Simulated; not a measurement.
## Geometry relaxation, with input and output: Al₇Ga₈P₁₆ (charge −1) (part 1 of 2)

The run: geometry relaxation of Al₇Ga₈P₁₆ (defect cell, 31 atoms in the cell, total charge −1). Method and program: DFT PBE, scalar-relativistic, plane waves, PAW, no spin polarisation.

The structure derives from a Materials Project entry. It belongs to a series of runs on one base structure; here: Al vacancy (site c), charge -1, atoms relaxed at the host's cell, started again with a moment of 0 μB.

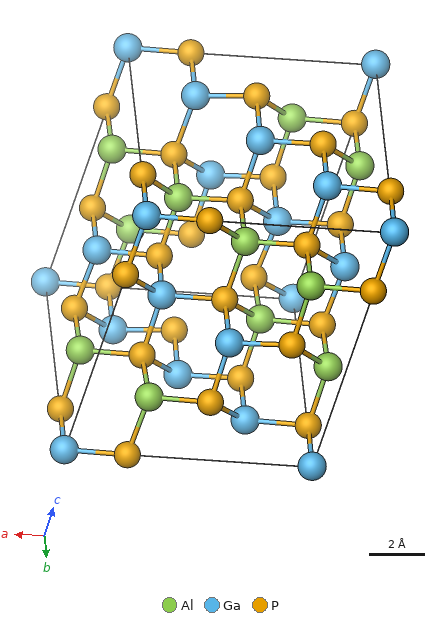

*The starting structure (ball-and-stick view of the cell of the calculation, seen at an oblique angle). An atom can appear more than once, as a periodic image.*

Near neighbours in the periodic cell (some may lie outside the picture): Al has 4 P at 2.37 to 2.41 Å; Ga has 4 P at 2.36 to 2.42 Å; P has 1 Al at 2.37 Å and 2 Ga at 2.36 Å; P has 2 Al at 2.38 to 2.41 Å and 2 Ga at 2.41 to 2.42 Å.

Input:
```yaml
crystal:
  lattice:
    - [0.0, -7.7921502839, -5.5019999428]
    - [0.0, 7.7921502839, -5.5019999428]
    - [7.7921502839, 0.0, 5.5019999428]
  atoms:
    - { symbol: Al, position: [0.2535902734, 0.4912034275, 0.25] }
    - { symbol: Al, position: [0.7412034275, 0.0035902734, 0.25] }
    - { symbol: Al, position: [0.0, 0.75, 0.25] }
    - { symbol: Al, position: [0.2587965725, 0.0087965725, 0.7623868459] }
    - { symbol: Al, position: [0.5, 0.75, 0.75] }
    - { symbol: Al, position: [0.0, 0.25, 0.75] }
    - { symbol: Al, position: [0.7464097266, 0.4964097266, 0.7376131541] }
    - { symbol: Ga, position: [0.7460199229, 0.2528657399, -0.001049366] }
    - { symbol: Ga, position: [0.5028657399, 0.4960199229, -0.001049366] }
    - { symbol: Ga, position: [0.0029307111, 0.0039800771, 0.0068458169] }
    - { symbol: Ga, position: [0.2539800771, 0.7529307111, 0.0068458169] }
    - { symbol: Ga, position: [0.4971342601, -0.0039151059, 0.4931541831] }
    - { symbol: Ga, position: [0.7539151059, 0.7470692889, 0.501049366] }
    - { symbol: Ga, position: [0.2460848941, 0.2471342601, 0.4931541831] }
    - { symbol: Ga, position: [-0.0029307111, 0.5039151059, 0.501049366] }
    - { symbol: P, position: [0.7393556532, 0.4893556532, 0.4842122488] }
    - { symbol: P, position: [0.4996363311, 0.7455014, 0.4990343934] }
    - { symbol: P, position: [0.9955014, 0.2496363311, 0.4990343934] }
    - { symbol: P, position: [0.2490146263, 0.9990146263, 0.5035673268] }
    - { symbol: P, position: [0.5051434043, 0.2551434043, 0.0157877512] }
    - { symbol: P, position: [0.7464670066, 1.0006019378, 0.0009656066] }
    - { symbol: P, position: [0.2506019378, 0.4964670066, 0.0009656066] }
    - { symbol: P, position: [0.9954472995, 0.7454472995, -0.0035673268] }
    - { symbol: P, position: [0.4948565957, 0.0106443468, 0.25] }
    - { symbol: P, position: [0.2606443468, 0.2448565957, 0.25] }
    - { symbol: P, position: [0.7509853737, 0.7545527005, 0.25] }
    - { symbol: P, position: [0.0045527005, 0.5009853737, 0.25] }
    - { symbol: P, position: [0.2535329934, 0.7544986, 0.7541349312] }
    - { symbol: P, position: [0.5003636689, 0.4993980622, 0.7458650688] }
    - { symbol: P, position: [0.0044986, 0.0035329934, 0.7541349312] }
    - { symbol: P, position: [0.7493980622, 0.2503636689, 0.7458650688] }
  host:
    lattice:
      - [3.896075142, 0.0, 0.0]
      - [0.0, 3.896075142, 0.0]
      - [0.0, 0.0, 5.5019999428]
    atoms:
      - { symbol: Al, position: [0.5, 0.5, 0.5] }
      - { symbol: Ga, position: [0.0, 0.0, 0.0] }
      - { symbol: P, position: [0.0, 0.5, 0.2511565544] }
      - { symbol: P, position: [0.5, 0.0, 0.7488434456] }
total_charge: -1
basis:
  ecutwfc: 420
  xc_grid: 2
kpoints:
  mp_grid: { grid: [1, 1, 1], shift: [0.0, 0.0, 0.0] }
hamiltonian:
  xc: pbe
scf:
  occupations: { method: gaussian, width: 0.01 }
output:
  forces: true
  stress: false
  eigenvalues: true
  charged_corrections:
    defect_position: [0.5, 0.25, 0.25]
    epsilon: [[11.5754, 0.0, 0.0], [0.0, 11.5754, 0.0], [0.0, 0.0, 11.6347]]
relax:
  adjacent_minimum: "off"
  f_tol: 0.025
  max_steps: 45
```

Launch command:
```bash
dft run input.yaml --threads 4 --pin off --max-ram 10240MiB --backend cpu --events-out ev --progress --plain --runs-dir out
```

Log:
```
Engine: dft, x86_64-unknown-linux-gnu
Pseudopotentials: kind: paw
Pseudopotential: Al, paw, valence charge 3, recommended cutoff 420 eV (normal), Al.paw
Pseudopotential: Ga, paw, valence charge 13, recommended cutoff 420 eV (normal), Ga.paw
Pseudopotential: P, paw, valence charge 5, recommended cutoff 420 eV (normal), P.paw
Functional definition: PBE
  parameter kappa = 0.804
  parameter beta = 0.06672455060314922
  exchange = pbe_x(kappa = kappa, mu = beta*pi^2/3)
  correlation = pbe_c(beta = beta)
Crystal: 31 atoms, lattice volume = 668.137 Å³
Basis set: ecut = 420 eV, 13067 PW (Γ), exchange–correlation on 128×128×128 points (8 copies of the dense FFT grid, shifted against one another)
Bands: 134, of which v1, the nominal top of the filled ones, is band 103 counted from 1 (102 counted from 0)
Symmetry: 8 space group operations
Space group: I-42m (ITA 121), of the structure as read, at distance tolerance 8.7e-5 Å
k-points: 1
Non-local potential: Al, projectors of the file, l = 0: 2, l = 1: 2, l = 2: 1
Non-local potential: Ga, projectors of the file, l = 0: 2, l = 1: 2, l = 2: 3, l = 3: 1
Non-local potential: P, projectors of the file, l = 0: 2, l = 1: 2, l = 2: 2
PAW form: soft (Blöchl's): semilocal exchange-correlation on the pseudo side does not see the compensation charge
PAW one-centre angular grid: Al, 110 points (default); XC on 64 Gauss nodes
PAW one-centre angular grid: Ga, 590 points (default); XC on 64 Gauss nodes
PAW one-centre angular grid: P, 110 points (default); XC on 64 Gauss nodes
Initial density: superposition of atomic densities (neutral atoms scaled as one to the charged cell's electrons: chi_scale 0, normalization atom), corrected by the library's trained network
Initial wavefunctions: pseudopotential atomic-orbital guess
Functional: x = pbe(κ = 0.804, μ = 0.2195149727645171), c = pbe(β = 0.06672455060314922)
SCF iter   1: F=—  HF=-46121.797057 eV  |F-HF|=—  |Δ(HF+E_count)|=         —  Δρ=1.28e-2  dr2=1.25e0  ethr=1.77e-3  ⟨swp⟩=8.0  Hψ=573  notcnv=0  defer=14
preconditioner: auto → Kerker (q_TF=auto, 2.242 Å⁻¹)  [metal: Δε(μ)=0.000 eV  Ē_g=11.696 eV  σ=0.010 eV  W_gap=0.02  n_scr=134 (ndim 8)  ℏωp=20.6 eV  f_vac=0.000  D(μ)=225.63/eV (n_scr^D=5424)]
SCF iter   2: F=—  HF=-46121.417427 eV  |F-HF|=—  |Δ(HF+E_count)|=   3.80e-1  Δρ=4.19e-3  dr2=2.86e-1  ethr=6.06e-4  ⟨swp⟩=2.0  Hψ=264  notcnv=0  defer=25
SCF iter   3: F=—  HF=-46121.324520 eV  |F-HF|=—  |Δ(HF+E_count)|=   9.29e-2  Δρ=2.36e-3  dr2=8.79e-2  ethr=1.39e-4  ⟨swp⟩=2.0  Hψ=218  notcnv=0  defer=25
SCF iter   4: F=—  HF=-46121.301456 eV  |F-HF|=—  |Δ(HF+E_count)|=   2.31e-2  Δρ=9.81e-4  dr2=6.95e-3  ethr=4.27e-5  ⟨swp⟩=3.0  Hψ=222  notcnv=0  defer=25
SCF iter   5: F=—  HF=-46121.301945 eV  |F-HF|=—  |Δ(HF+E_count)|=   4.88e-4  Δρ=1.67e-4  dr2=5.03e-4  ethr=3.37e-6  ⟨swp⟩=3.0  Hψ=261  notcnv=0  defer=25
SCF iter   6: F=—  HF=-46121.302029 eV  |F-HF|=—  |Δ(HF+E_count)|=   8.48e-5  Δρ=6.47e-5  dr2=6.97e-5  ethr=2.44e-7  ⟨swp⟩=2.0  Hψ=182  notcnv=0  defer=25
SCF iter   7: F=-46121.302047 eV  HF=-46121.302049 eV  |F-HF|=1.88e-6  |Δ(HF+E_count)|=   1.94e-5  Δρ=1.99e-5  dr2=9.23e-6  ethr=7.58e-9  ⟨swp⟩=30.0  Hψ=1033  notcnv=0
SCF 1 converged in 7 iterations: F = -46121.302047 eV  dr2 = 9.23e-6
  greatest PAW one-centre occupation: 0.994 electrons in one spin orbital (limit 2), on the Ga atom at site 14 (counted from 0), in its partial waves of l = 2
relax step   1: F+E_penalty+E_count = -46121.30204681 eV  Δ(F+E_penalty+E_count) = +0.000e0 eV  max|allowed force component| = 3.413e-2 eV/Å  Δτ_max = 0.0000 Å  (7 SCF iters, dr2 threshold 1.56e-5 eV, accepted)
Initial density: handed on by an earlier stage of this run
Initial wavefunctions: those handed on with the density
iter 1 solved again at ethr=3.09e-7 eV; its pass at ethr=3.10e-3 eV (dr2=6.36e-4 eV) is discarded
SCF iter   1: F=—  HF=-46121.303063 eV  |F-HF|=—  |Δ(HF+E_count)|=         —  Δρ=3.97e-4  dr2=6.93e-4  ethr=3.09e-7  ⟨swp⟩=3.0  Hψ=396  notcnv=0  defer=25
preconditioner: auto → Kerker (q_TF=auto, 2.242 Å⁻¹)  [metal: Δε(μ)=0.000 eV  Ē_g=12.110 eV  σ=0.010 eV  W_gap=0.00  n_scr=134 (ndim 8)  ℏωp=20.6 eV  f_vac=0.000  D(μ)=225.68/eV (n_scr^D=5424)]
SCF iter   2: F=—  HF=-46121.303015 eV  |F-HF|=—  |Δ(HF+E_count)|=   4.87e-5  Δρ=2.28e-4  dr2=2.87e-4  ethr=3.09e-7  ⟨swp⟩=1.0  Hψ=109  notcnv=0  defer=25
SCF iter   3: F=—  HF=-46121.302949 eV  |F-HF|=—  |Δ(HF+E_count)|=   6.55e-5  Δρ=2.75e-5  dr2=1.03e-5  ethr=1.39e-7  ⟨swp⟩=2.0  Hψ=157  notcnv=0  defer=25
SCF iter   4: F=—  HF=-46121.303309 eV  |F-HF|=—  |Δ(HF+E_count)|=   3.60e-4  Δρ=8.23e-6  dr2=1.71e-6  ethr=4.98e-9  ⟨swp⟩=3.0  Hψ=245  notcnv=0  defer=25
SCF iter   5: F=—  HF=-46121.303309 eV  |F-HF|=—  |Δ(HF+E_count)|=   9.32e-8  Δρ=3.07e-6  dr2=1.83e-7  ethr=8.31e-10  ⟨swp⟩=2.0  Hψ=156  notcnv=0  defer=25
SCF iter   6: F=-46121.303309 eV  HF=-46121.303309 eV  |F-HF|=9.11e-8  |Δ(HF+E_count)|=   5.22e-8  Δρ=2.65e-6  dr2=5.28e-8  ethr=4.85e-11  ⟨swp⟩=19.0  Hψ=725  notcnv=0
SCF 2 converged in 6 iterations: F = -46121.303309 eV  dr2 = 5.28e-8
  greatest PAW one-centre occupation: 0.994 electrons in one spin orbital (limit 2), on the Ga atom at site 11 (counted from 0), in its partial waves of l = 2
relax step   2: F+E_penalty+E_count = -46121.30330900 eV  Δ(F+E_penalty+E_count) = -1.262e-3 eV  max|allowed force component| = 9.414e-3 eV/Å  Δτ_max = 0.0102 Å  (6 SCF iters, accepted)
```

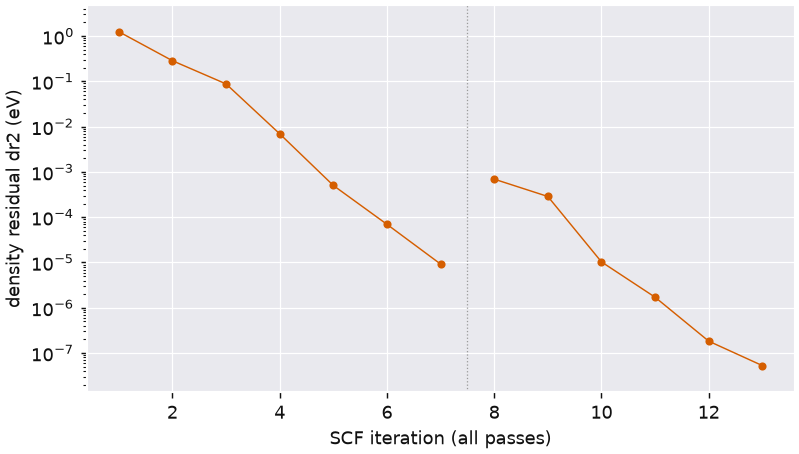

*Convergence of the self-consistent field: density residual dr2 against the SCF iteration. The dotted lines part the SCF passes of the relaxation: geometry steps, rejected trials and re-solves on a re-selected basis.*

The passes take 7 and 6 iterations.

```
SCF converged after 6 iterations
Free energy (F): -46121.303309 eV
Harris-Foulkes:  -46121.303309 eV  (|F-HF|=9.11e-8)
Internal energy: -46121.292025 eV  (E = F + TS)
E sigma→0 (E₀):  -46121.297667 eV
Entropy (-TS):   -0.011284 eV (-0.364 meV/atom)
Fermi energy:    5.903602 eV
--- Per-component energies (eV) ---
  E_band       = -594.393324
  E_kinetic    = 2212.725532
  E_local      = -20901.062602  (includes V_loc(G=0)·N_el)
  E_nonlocal   = 4018.084264
  E_hartree    = 9580.642432
  E_xc         = -1816.438596
  E_vxc        = -1640.349296  (∫ρ·V_xc dr)
  E_paw        = -28297.827567  (= ΣΔE_a)
  E_vpaw       = -3445.100051  (= ΣTr[D̂ρ^β])
  E_aug_tail   = -0.000826  (compensation charges beyond the density's cutoff)
  E_ewald      = -10917.414661
  E_smearing   = -0.011284  (= −TS)
  E_closure    = 0.000000  (closes the sum)
  E_deformation_potential = -12.054604  (in the stress; not in F)
  Σ components = -46121.303309   (vs F -46121.303309, Δ=0.00e0)
--- Forces (eV/Å), atoms counted from 1 ---
  atom   1  Al     0.00000000    -0.00157565     0.00941368
  atom   2  Al     0.00000000     0.00157565     0.00941368
  atom   3  Al    -0.00000000     0.00000000     0.00000000
  atom   4  Al     0.00157565    -0.00000000    -0.00941368
  atom   5  Al    -0.00000000     0.00000000     0.00000000
  atom   6  Al    -0.00000000    -0.00000000     0.00000000
  atom   7  Al    -0.00157565    -0.00000000    -0.00941368
  atom   8  Ga    -0.00372038    -0.00012844     0.00404924
  atom   9  Ga    -0.00372038     0.00012844     0.00404924
  atom  10  Ga    -0.00012844     0.00372038    -0.00404924
  atom  11  Ga    -0.00012844    -0.00372038    -0.00404924
  atom  12  Ga     0.00012844    -0.00372038    -0.00404924
  atom  13  Ga     0.00372038     0.00012844     0.00404924
  atom  14  Ga     0.00012844     0.00372038    -0.00404924
  atom  15  Ga     0.00372038    -0.00012844     0.00404924
  atom  16  P     -0.00399966     0.00000000    -0.00152206
  atom  17  P     -0.00280838     0.00467129     0.00356200
  atom  18  P     -0.00280838    -0.00467129     0.00356200
  atom  19  P     -0.00887540     0.00000000     0.00607802
  atom  20  P      0.00399966     0.00000000    -0.00152206
  atom  21  P      0.00280838    -0.00467129     0.00356200
  atom  22  P      0.00280838     0.00467129     0.00356200
  atom  23  P      0.00887540     0.00000000     0.00607802
  atom  24  P      0.00000000     0.00399966     0.00152206
  atom  25  P      0.00000000    -0.00399966     0.00152206
  atom  26  P      0.00000000    -0.00887540    -0.00607802
  atom  27  P      0.00000000     0.00887540    -0.00607802
  atom  28  P     -0.00467129     0.00280838    -0.00356200
  atom  29  P      0.00467129    -0.00280838    -0.00356200
  atom  30  P     -0.00467129    -0.00280838    -0.00356200
  atom  31  P      0.00467129     0.00280838    -0.00356200
  max |Σ_I F_I| component: 8.67e-19 eV/Å
```

Cost: the PBE relaxation behind this (31 atoms in its input) took 40 s of wall time on 4 threads of AMD EPYC (Zen 3), with a peak memory of 0.72 GiB. The machine was shared with other jobs. The program was a development build.
